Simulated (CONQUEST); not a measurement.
**Energy of ZrH2 along an even scaling of the cell**

System: ZrH2 (Fm-3m, 6 atoms in the cell).
Method: Kohn-Sham DFT of a periodic cell, PBE, PseudoDojo NC PBE, no spin polarisation (CONQUEST 1.3).

The 7 runs differ only in the geometry, by an even scaling of the cell at fixed fractional positions. The structure derives from a Materials Project entry.

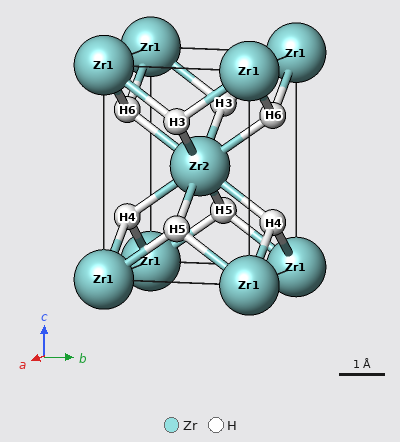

Figure 1. The structure of run 4 (ball-and-stick view of the cell of the calculation, seen slightly off an axis; atoms are numbered from 1 in the order of the input).

### Input of run 4
```
IO.Title ZrH2
IO.Coordinates coords.dat
IO.FractionalAtomicCoords T
IO.Iprint 2
IO.Iprint_init 1
General.NumberOfSpecies 2
General.PseudopotentialType hamann
AtomMove.TypeOfRun static
AtomMove.FullStress T
Grid.PointsAlongX 32
Grid.PointsAlongY 32
Grid.PointsAlongZ 48
DM.SolutionMethod diagon
Diag.MPMesh T
Diag.GammaCentred T
Diag.MPMeshX 8
Diag.MPMeshY 8
Diag.MPMeshZ 6
Diag.kT 0.00183747
minE.SCTolerance 1e-6
SC.MaxIters 100
IO.AtomChargeOutput T
%block ChemicalSpeciesLabel
1 91.220 Zr
2 1.010 H
%endblock
```

Command:
```bash
Conquest
```

Lattice vectors (Å) and fractional positions of run 4:
```
   3.407159    0.000000    0.000000
   0.000000    3.407159    0.000000
   0.000000    0.000000    4.818450
Zr  0.000000  0.000000  0.000000
Zr  0.500000  0.500000  0.500000
H   0.000000  0.500000  0.750000
H   0.500000  0.000000  0.250000
H   0.000000  0.500000  0.250000
H   0.500000  0.000000  0.750000
```

Run 5 has the same physical settings and fractional positions; its lattice vectors (Å) are:
```
   3.429723    0.000000    0.000000
   0.000000    3.429723    0.000000
   0.000000    0.000000    4.850361
```

### Results, with one run withheld

```csv
run,volume per atom (Å³),"free energy per atom, from the lowest run given (meV)",pressure (GPa)
1,8.763,18.06,10.18
2,8.950,8.26,6.74
3,9.136,2.44,3.45
4,9.323,0.00,0.70
5,9.509,?,?
6,9.696,4.85,−4.36
7,9.882,11.35,−6.70
```

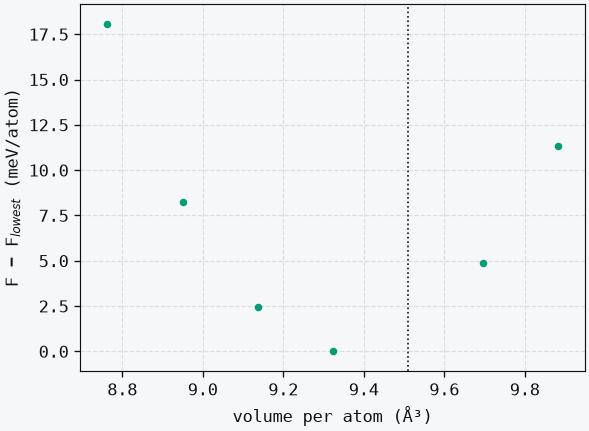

Figure 2. Free energy per atom of the runs given; the dotted line marks run 5.

Estimate the energy of run 5 from the others.

A cubic polynomial in V^(−2/3) (the Birch–Murnaghan form), fitted to the 6 runs given, misses them by at most 0.05 meV per atom. With x = V^(−2/3) − 0.22648 Å⁻², it reads F = 0.30746 + 479.6 x + 1.7688e+05 x² − 1.8259e+05 x³ (meV per atom). At run 5 it gives 0.95 meV per atom, and the run itself gives 1.01. The slope of the fit gives a pressure −dF/dV of −2.08 GPa there, and the run prints −2.22 GPa. The two needn't agree exactly: the fit is approximate, and the printed stress carries an error of its own. The fit has its minimum at 9.362 Å³ per atom, where V d²F/dV² gives 137 GPa: the bulk modulus at this level, since symmetry fixes the shape and the positions.

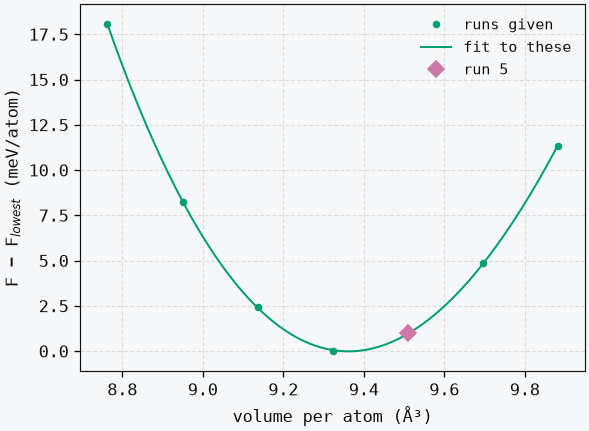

Figure 3. The fit and the withheld run.

### Some lines of the output (run 5)
```
[...]
          DFT Total Energy                 :      -103.635324177331114 Ha
          Free Energy (E-TS)               :      -103.677434111249966 Ha
          DFT Total Energy                 :      -103.674451456803865 Ha
          Free Energy (E-TS)               :      -103.676043956951602 Ha
          DFT Total Energy                 :      -103.675087862873539 Ha
          Free Energy (E-TS)               :      -103.675999466170992 Ha
          DFT Total Energy                 :      -103.675114338885265 Ha
          Free Energy (E-TS)               :      -103.676001069329814 Ha
          DFT Total Energy                 :      -103.675114275844251 Ha
          Free Energy (E-TS)               :      -103.676000831300030 Ha
          DFT Total Energy                 :      -103.675114310274580 Ha
      | Free Energy as E-TS      =      -103.676000831300030 Ha
      |* DFT total energy        =      -103.675114310274580 Ha
    force: Average pressure:     -2.21847636 GPa
```

Notes: With a small basis of atomic orbitals these values can differ much from converged plane-wave results.

Run times: 7 timed runs behind this (PBE equation of state) took 52 to 71 s of wall time each (median 60 s), on one thread of AMD EPYC 9R45 (Zen 5). The hosts were shared, so the times are rough.
